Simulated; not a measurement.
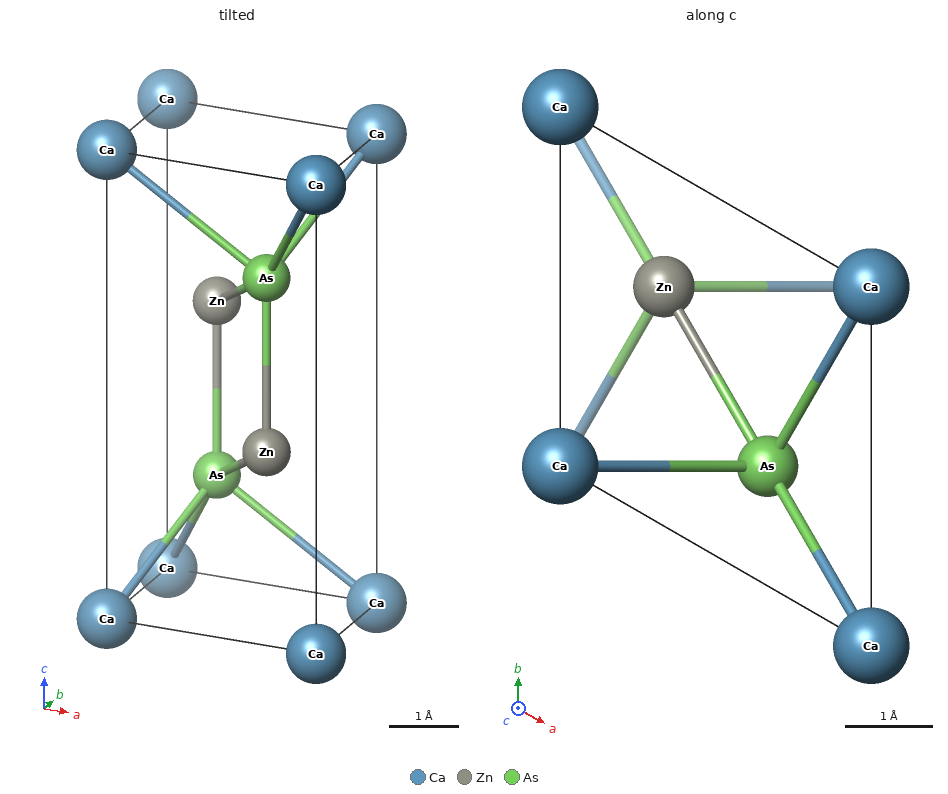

Crystal structure, ball-and-stick style, seen slightly off an axis and along the c axis. Atoms at the boundary of the conventional unit cell (the box) are drawn once for each face, edge or corner they touch.

CaZn₂As₂, CaAl₂Si₂ type, space group P-3m1 (No. 164), a = 4.147 Å, b = 4.147 Å, c = 6.988 Å, α = 90.00°, β = 90.00°, γ = 120.00°. Provenance: a structure as deposited in the Crystallography Open Database. Earlier steps of the study, as a rule a relaxation of our own, may have changed the cell and positions, so they can lie some per cent off the listed ones. An electronic-structure calculation with the program was run on it.

This one geometry was computed with an electronic-structure code (DFT, plane waves, PAW) at six levels of theory: dielectric-dependent PBE0 (fraction 1/eps_inf of PBE), r2SCAN, HSE06, PBE, LDA and PBE0. It was relaxed beforehand with r2SCAN.

Question: Which level gives the highest pressure at this volume, and what does that say about its equilibrium volume?

Answer: Highest: dielectric-dependent PBE0 (fraction 1/eps_inf of PBE) (1.5 GPa) and PBE (1.8 GPa), which points to the largest equilibrium volume. Lowest, with the smallest volume: LDA (-4.0 GPa). Levels within 0.5 GPa of each other can't be told apart.

Question: How does the band gap change with the level of theory?

Answer: LDA: a gap of 0.30 eV, direct; PBE: a gap of 0.45 eV, direct; r2SCAN: a gap of 0.87 eV, direct; dielectric-dependent PBE0 (fraction 1/eps_inf of PBE): a gap of 0.87 eV, direct; HSE06: a gap of 1.28 eV, direct; PBE0: a gap of 1.89 eV, direct.

Question: Collect the results in a table.

Answer:
| level | cutoff (eV) | k-mesh of the run's cell | gap (eV) | pressure (GPa) |
| --- | --- | --- | --- | --- |
| dielectric-dependent PBE0 (fraction 1/eps_inf of PBE) | 420 | 6×6×2 | 0.87 | 1.5 |
| r2SCAN | 500 | 12×12×4 | 0.87 | 0.0 |
| HSE06 | 420 | 6×6×2 | 1.28 | 1.1 |
| PBE | 420 | 12×12×4 | 0.45 | 1.8 |
| LDA | 420 | 12×12×4 | 0.30 | -4.0 |
| PBE0 | 420 | 6×6×2 | 1.89 | 1.0 |

Gaps are taken on the k-mesh, the band path or extra points of each run.

Run times: 6 timed runs behind this (inputs of 5 atoms) took 5.8 s to 1.9 min of wall time each (median 26 s), on 2 threads of AMD EPYC 7R13 (Zen 3), plus one NVIDIA H100 GPU for 3 of the runs. For example: LDA single point, 5.8 s on 2 threads; PBE band structure, 8.3 s on 2 threads; r2SCAN single point, 14 s on 2 threads; HSE06 single point, 38 s on one NVIDIA H100 GPU, with 2 threads; PBE0 single point, 41 s on one NVIDIA H100 GPU, with 2 threads. This isn't a like-for-like benchmark. The hosts were shared with other jobs. The program was a development build.
